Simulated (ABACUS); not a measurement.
## A series of single points on Ta2C

System: Ta2C (3 atoms in the cell).
Method: Kohn-Sham DFT of a periodic cell, PBE, PseudoDojo NC SR 0.4.1 PBE standard, no spin polarisation (ABACUS 3.10.1).

The 7 runs differ only in the geometry, by an even scaling of the cell at fixed fractional positions. The structure derives from an entry of the Crystallography Open Database.

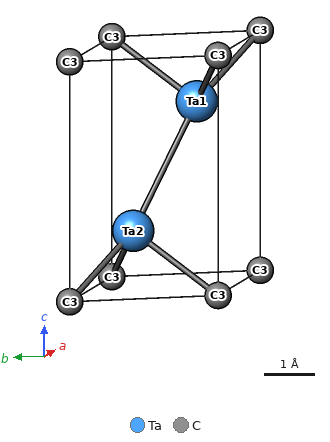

Figure 1. The structure of run 4 (ball-and-stick view of the cell of the calculation, seen at an oblique angle; atoms are numbered from 1 in the order of the input).

### Input of run 4
```
INPUT_PARAMETERS
suffix              Ta2C
calculation         scf
basis_type          lcao
pseudo_dir          ./
orbital_dir         ./
symmetry            1
dft_functional      pbe
ecutwfc             100
pseudo_rcut         10
nspin               1
nbands              19
ks_solver           genelpa
smearing_method     fd
smearing_sigma      0.00367493
scf_thr             1e-07
scf_nmax            100
mixing_type         broyden
mixing_beta         0.7
cal_force           1
cal_stress          1
out_mul             1
```

### File STRU of run 4
```
ATOMIC_SPECIES
Ta 180.9479 Ta.upf
C 12.0110 C.upf

NUMERICAL_ORBITAL
Ta_confined-atom_7au_3s2p2d1f.orb
C_confined-atom_6au_2s2p1d.orb

LATTICE_CONSTANT
1.8897261246

LATTICE_VECTORS
3.1059000000 0.0000000000 0.0000000000
-1.5529500000 2.6897883016 0.0000000000
0.0000000000 0.0000000000 4.9464000000

ATOMIC_POSITIONS
Direct

Ta
0.0
2
0.6666666667 0.3333333333 0.7479900000 1 1 1
0.3333333333 0.6666666667 0.2520100000 1 1 1

C
0.0
1
0.0000000000 0.0000000000 0.0000000000 1 1 1
```

### File KPT of run 4
```
K_POINTS
0
Gamma
10 10 6 0 0 0
```

Command:
```bash
OMP_NUM_THREADS=1 mpirun -np 4 abacus > log
```

Run 6 differs from it as follows:
```diff
-3.1059000000 0.0000000000 0.0000000000
--1.5529500000 2.6897883016 0.0000000000
-0.0000000000 0.0000000000 4.9464000000
+3.1467717923 0.0000000000 0.0000000000
+-1.5733858962 2.7251843121 0.0000000000
+0.0000000000 0.0000000000 5.0114916751
```

### Results, with one run withheld

| run | volume per atom (Å³) | free energy per atom, from the lowest run given (meV) | pressure (GPa) |
| --- | --- | --- | --- |
| 1 | 12.948 | 76.33 | 24.94 |
| 2 | 13.223 | 40.00 | 17.44 |
| 3 | 13.499 | 15.94 | 10.66 |
| 4 | 13.774 | 2.97 | 4.54 |
| 5 | 14.050 | 0.00 | −0.99 |
| 6 | 14.325 | ? | ? |
| 7 | 14.601 | 20.32 | −10.51 |

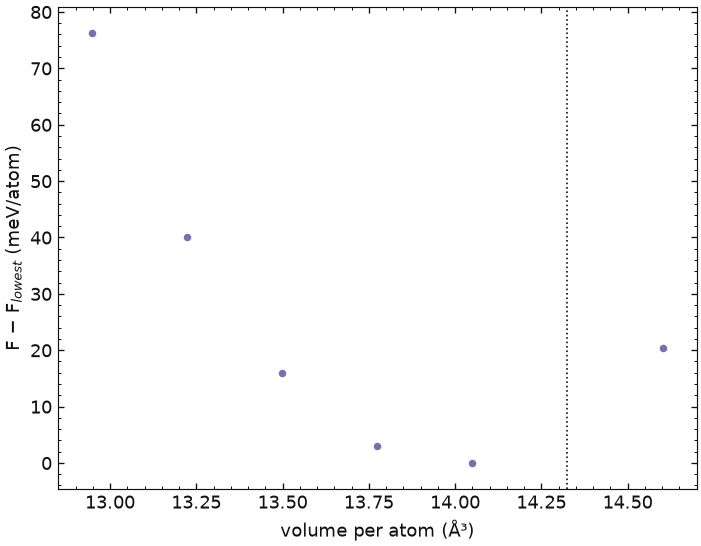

Figure 2. Free energy per atom of the runs given; the dotted line marks run 6.

Estimate the energy of run 6 from the others.

A cubic polynomial in V^(−2/3) (the Birch–Murnaghan form), fitted to the 6 runs given, misses them by at most 0.02 meV per atom. With x = V^(−2/3) − 0.17496 Å⁻², it reads F = 6.8768 + 5043.5 x + 9.0573e+05 x² + 5.3163e+05 x³ (meV per atom). At run 6 it gives 6.07 meV per atom, and the run itself gives 6.07. The slope of the fit gives a pressure −dF/dV of −5.98 GPa there, and the run prints −5.99 GPa. The fit has its minimum at 13.998 Å³ per atom, where V d²F/dV² gives 272 GPa. Cell shape and fractional positions are held, so this is the stiffness under even scaling; the relaxed bulk modulus wasn't computed.

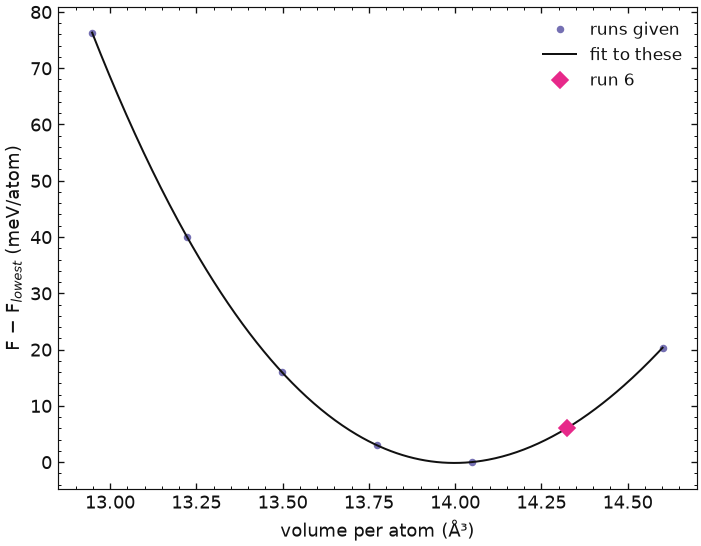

Figure 3. The fit and the withheld run.

### Some lines of the output (run 6)
```
[...]
 E_Fermi        1.3299818325         18.0953311592
 E_Fermi        1.2797558618         17.4119717692
 E_Fermi        1.2976925044         17.6560123112
 E_Fermi        1.2945369888         17.6130793194
 E_Fermi        1.2954186720         17.6250752344
 E_Fermi        1.2957766748         17.6299461131
 E_Fermi        1.2957611313         17.6297346320
 E_Fermi        1.2957657894         17.6297980097
 E_KS(sigma->0) -272.5835077800      -3708.6888866353
 E_Fermi        1.2957653553         17.6297921034
 final etot is -3708.6926927 eV
 EFERMI = 17.629792103 eV
 TOTAL-PRESSURE: -59.915714 KBAR
 !FINAL_ETOT_IS -3708.6926927390427409 eV
```

Notes: Points of doubt noted for this run: home made orbitals. Spin–orbit coupling is left out, which matters for Ta.

Wall time of the runs with 3 atoms in the input: PBE single point, 5.5 s; PBE equation of state (6 runs), 5.2 to 6 s each. They ran on 4 MPI ranks of Intel Xeon Platinum 8581C (Emerald Rapids). Each time covers all that its run computed. The hosts were shared with other jobs, which can slow a run.
